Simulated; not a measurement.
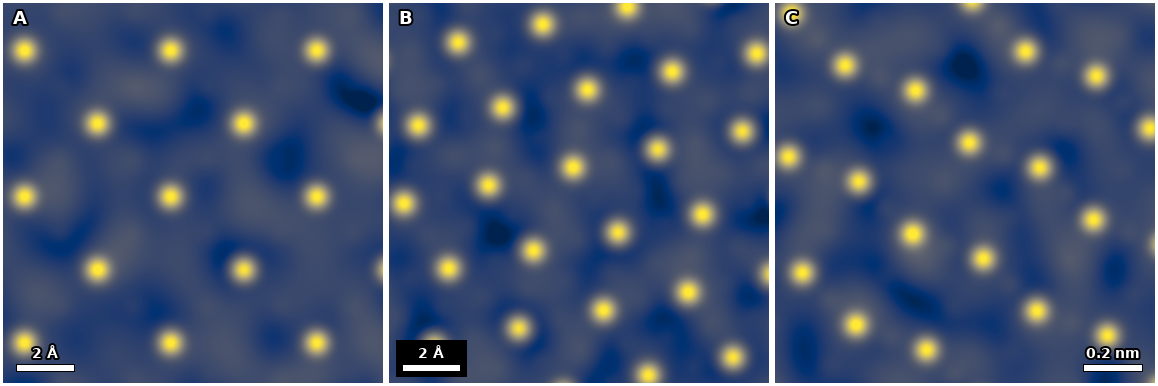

Three views of WO₃ (P4/nmm, No. 129) along different zone axes. The image is simulated as a sum over atoms of Z^1.7, blurred by a 0.67 Å probe (no channelling). The probe carries 15 % of its weight in a tail 2.5 times as wide. The display is stretched by a gamma of 0.65; percentages refer to the linear signal. The speckle of an amorphous layer was added. Structure used: the end point of a relaxation (final pressure about 20 GPa) with DFT, PAW plane waves, r2scan.

```cif
data_structure
_symmetry_space_group_name_H-M 'P 1'
_symmetry_Int_Tables_number 1
_cell_length_a 5.1772
_cell_length_b 5.1772
_cell_length_c 3.8016
_cell_angle_alpha 90.000
_cell_angle_beta 90.000
_cell_angle_gamma 90.000
_cell_volume 101.90
loop_
_atom_site_label
_atom_site_type_symbol
_atom_site_fract_x
_atom_site_fract_y
_atom_site_fract_z
_atom_site_occupancy
O1 O 0.50000 0.00000 0.46915 1
O2 O 0.00000 0.50000 0.53085 1
W1 W 0.50000 0.00000 0.92514 1
W2 W 0.00000 0.50000 0.07486 1
O3 O 0.25000 0.75000 0.00000 1
O4 O 0.75000 0.75000 0.00000 1
O5 O 0.75000 0.25000 0.00000 1
O6 O 0.25000 0.25000 0.00000 1
```

### Match the panels to the zone axes [001], [100] and [101].

A is [001]: projected cell 3.66 × 3.66 Å, 90°, plane group p4mm. B is [101]: projected cell 3.06 × 5.18 Å, 90°, plane group p2mg. C is [100]: projected cell 3.80 × 5.18 Å, 90°, plane group p2mg.

Run time: the run behind this (8 atoms in its input) took 2.8 min of wall time on 2 threads of Arm Neoverse V1. Command: `dft run input.yaml --threads 2 --pin off --max-ram 3584MiB --backend cpu --events-out ev --progress --plain --runs-dir out`. The host was shared, so the time is rough. The program was a development build.
